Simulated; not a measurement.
**A series of single points on Si**

System: Si (P6/mmm, 1 atom in the cell).
Method: DFT PBEsol, scalar-relativistic, plane waves, PAW, no spin polarisation.

The 9 runs differ only in the geometry, by a strain of the cell at fixed fractional positions. Against run 5, the strain is εzz = η. The structure derives from a Materials Project entry.

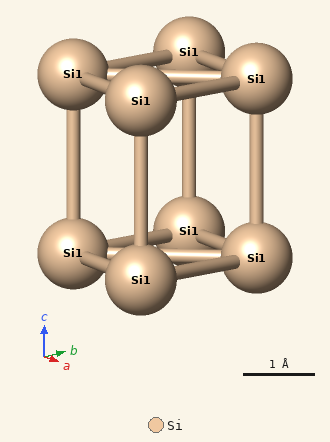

Figure 1. The structure of run 5 (ball-and-stick view of the cell of the calculation, seen slightly off an axis; atoms are numbered from 1 in the order of the input).

**Input of run 5**
```yaml
crystal:
  lattice:
    - [2.6205428149, 0.0, 0.0]
    - [-1.3102714075, 2.2694566494, 0.0]
    - [0.0, 0.0, 2.5588426796]
  atoms:
    - { symbol: Si, position: [0.0, 0.0, 0.0] }
basis:
  ecutwfc: 420
kpoints:
  mp_grid: { grid: [21, 21, 20] }
hamiltonian:
  xc: pbesol
scf:
  occupations: { method: gaussian, width: 0.15 }
output:
  forces: true
  stress: true
  eigenvalues: true
```

Lattice vectors (Å) and fractional positions of run 5:
```
   2.620543    0.000000    0.000000
  -1.310271    2.269457    0.000000
   0.000000    0.000000    2.558843
Si  0.000000  0.000000  0.000000
```

Run 3 differs from it as follows:
```diff
-    - [0.0, 0.0, 2.5588426796]
+    - [0.0, 0.0, 2.2813778108]
```

**Results, with one run withheld**

| run | strain parameter η (%) | free energy per atom, from the lowest run given (meV) | pressure (GPa) |
| --- | --- | --- | --- |
| 1 | −18.0723 | 546.26 | 42.61 |
| 2 | −14.4578 | 249.71 | 26.07 |
| 3 | −10.8434 | ? | ? |
| 4 | −7.2289 | 2.01 | 6.47 |
| 5 | 0.0000 | 0.00 | −3.36 |
| 6 | 3.6145 | 43.57 | −6.11 |
| 7 | 7.2289 | 102.68 | −7.90 |
| 8 | 9.0313 | 136.27 | −8.54 |
| 9 | 10.8434 | 172.07 | −9.01 |

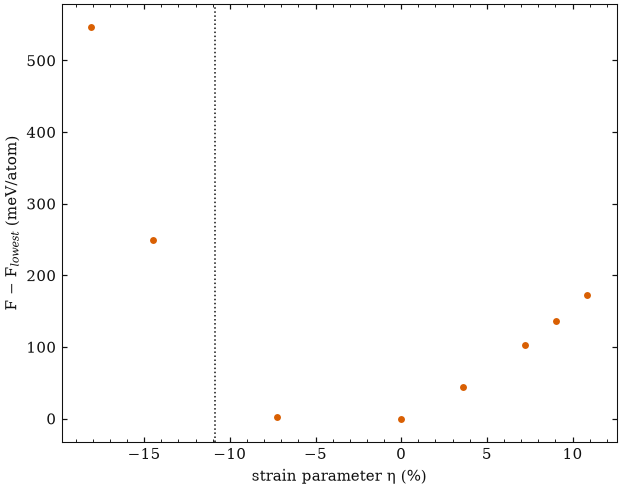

Figure 2. Free energy per atom of the runs given; the dotted line marks run 3.

Estimate the energy of run 3 from the others.

A cubic polynomial in the coordinate, fitted to the 8 runs given, misses them by at most 12.20 meV per atom. With x = η + 1.1301, it reads F = −17.061 + 8.4589 x + 1.3418 x² − 0.064784 x³ (meV per atom). At run 3 it gives 86.74 meV per atom, and the run itself gives 83.43. The fit has its minimum at η = −3.7754 %.

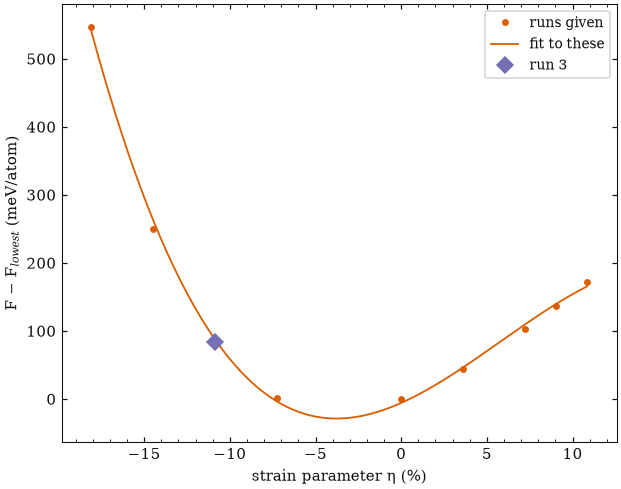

Figure 3. The fit and the withheld run.

**Output, shortened to warnings, some set-up lines, iterations and results (run 3)**
```
Basis set: ecut = 420 eV, 277 PW (Γ), exchange–correlation on 36×36×32 points (8 copies of the dense FFT grid, shifted against one another)
Symmetry: 24 space group operations
k-points: 528 of 8820
Initial density: superposition of atomic densities (neutral atoms: chi_scale 0, normalization atom), corrected by the library's trained network
[...]
SCF iter   1: F=—  HF=-621.194976 eV  |F-HF|=—  |Δ(HF+E_count)|=         —  Δρ=1.80e-3  dr2=2.48e-4  ethr=1.77e-3  ⟨swp⟩=5.0  Hψ=29658  notcnv=0
SCF iter   2: F=—  HF=-621.194971 eV  |F-HF|=—  |Δ(HF+E_count)|=   4.50e-6  Δρ=7.66e-4  dr2=3.43e-5  ethr=6.21e-6  ⟨swp⟩=1.7  Hψ=7823  notcnv=0
SCF iter   3: F=—  HF=-621.194992 eV  |F-HF|=—  |Δ(HF+E_count)|=   2.04e-5  Δρ=1.02e-4  dr2=5.61e-7  ethr=8.58e-7  ⟨swp⟩=2.0  Hψ=4026  notcnv=0
SCF iter   4: F=-621.194992 eV  HF=-621.194992 eV  |F-HF|=6.80e-9  |Δ(HF+E_count)|=   2.62e-7  Δρ=1.16e-5  dr2=5.23e-9  ethr=1.40e-8  ⟨swp⟩=1.6  Hψ=3626  notcnv=0
SCF iter   5: F=-621.194992 eV  HF=-621.194992 eV  |F-HF|=3.75e-12  |Δ(HF+E_count)|=   6.99e-9  Δρ=1.23e-6  dr2=9.72e-11  ethr=1.31e-10  ⟨swp⟩=2.0  Hψ=4102  notcnv=0
SCF iter   6: F=-621.194992 eV  HF=-621.194992 eV  |F-HF|=4.55e-13  |Δ(HF+E_count)|=  3.41e-13  Δρ=2.68e-8  dr2=4.20e-14  ethr=2.43e-12  ⟨swp⟩=1.3  Hψ=8659  notcnv=0
SCF 1 converged in 6 iterations: F = -621.194992 eV  dr2 = 4.20e-14
SCF converged after 6 iterations
Free energy (F): -621.194992 eV
Harris-Foulkes:  -621.194992 eV  (|F-HF|=4.55e-13)
Internal energy: -621.191312 eV  (E = F + TS)
E sigma→0 (E₀):  -621.193152 eV
Entropy (-TS):   -0.003680 eV (-3.680 meV/atom)
Fermi energy:    11.332518 eV
--- Per-component energies (eV) ---
  E_band       = 21.495927
  E_kinetic    = 43.441965
  E_local      = 1.493318  (includes V_loc(G=0)·N_el)
  E_nonlocal   = 26.154296
  E_hartree    = 0.925063
  E_xc         = -56.459349
  E_vxc        = -49.121800  (∫ρ·V_xc dr)
  E_paw        = -498.796147  (= ΣΔE_a)
  E_vpaw       = -2.321983  (= ΣTr[D̂ρ^β])
  E_aug_tail   = 0.000006  (compensation charges beyond the density's cutoff)
  E_ewald      = -137.982024
  E_core_change = 0.031561  (= ΣΔE_core)
  E_smearing   = -0.003680  (= −TS)
  E_closure    = -0.000000  (closes the sum)
  Σ components = -621.194992   (vs F -621.194992, Δ=0.00e0)
--- Forces (eV/Å), atoms counted from 1 ---
  atom   1  Si     0.00000000    -0.00000000     0.00000000
  max |Σ_I F_I| component: 6.42e-35 eV/Å
--- Stress (GPa, compression-positive) ---
        5.062738       0.000000       0.000000
        0.000000       5.062738       0.000000
        0.000000       0.000000      34.251404
  P = ⅓ Tr σ = 14.7923 GPa (147.923 kbar)
```

Timing: 9 timed runs behind this (PBEsol single point) took 3.2 to 3.6 s of wall time each (median 3.5 s), on one thread (processor not recorded). The program was a development build.
